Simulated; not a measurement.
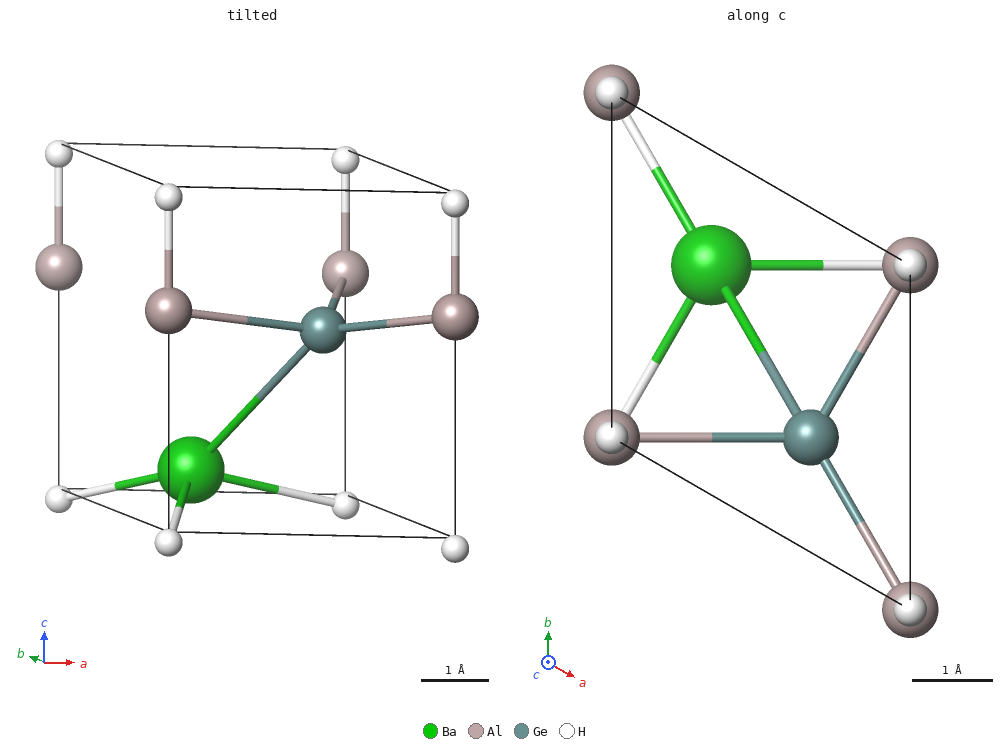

The image is a ball-and-stick drawing of a crystal, viewed slightly off an axis and along the c axis. The frame is the conventional unit cell; atoms at its boundary are shown with their periodic copies.

BaAlGeH, space group P3m1 (No. 156), a = 4.328 Å, b = 4.328 Å, c = 5.238 Å, α = 90.00°, β = 90.00°, γ = 120.00°. Starting structure: a structure listed in the Materials Project. The cell was then strained or its atoms displaced on purpose. It was run through an electronic-structure code as a DFT input.

This one geometry was computed with an electronic-structure code (DFT, plane waves, PAW) at three levels of theory: HSE06, r2SCAN and PBE. It was relaxed with r2SCAN and then strained.

Question: How does the band gap change with the level of theory?

Answer: PBE: a gap of 0.76 eV, indirect; r2SCAN: a gap of 1.03 eV, indirect; HSE06: a gap of 1.22 eV, indirect.

Question: Collect the results in a table.

Answer:
| level | cutoff (eV) | k-mesh of the run's cell | gap (eV) | pressure (GPa) |
| --- | --- | --- | --- | --- |
| HSE06 | 420 | 6×6×4 | 1.22 | 0.5 |
| r2SCAN | 500 | 12×12×6 | 1.03 | 0.7 |
| PBE | 420 | 12×12×6 | 0.76 | 1.3 |

Gaps are taken on the k-mesh, the band path or extra points of each run.

Wall times with 4 atoms in the input: PBE single point, 10 s; r2SCAN single point, 23 s; HSE06 single point, 2.5 min. They ran on 4 threads of Arm Neoverse N1. The times give a sense of scale, and aren't a controlled comparison. The hosts were shared with other jobs. The program was a development build.
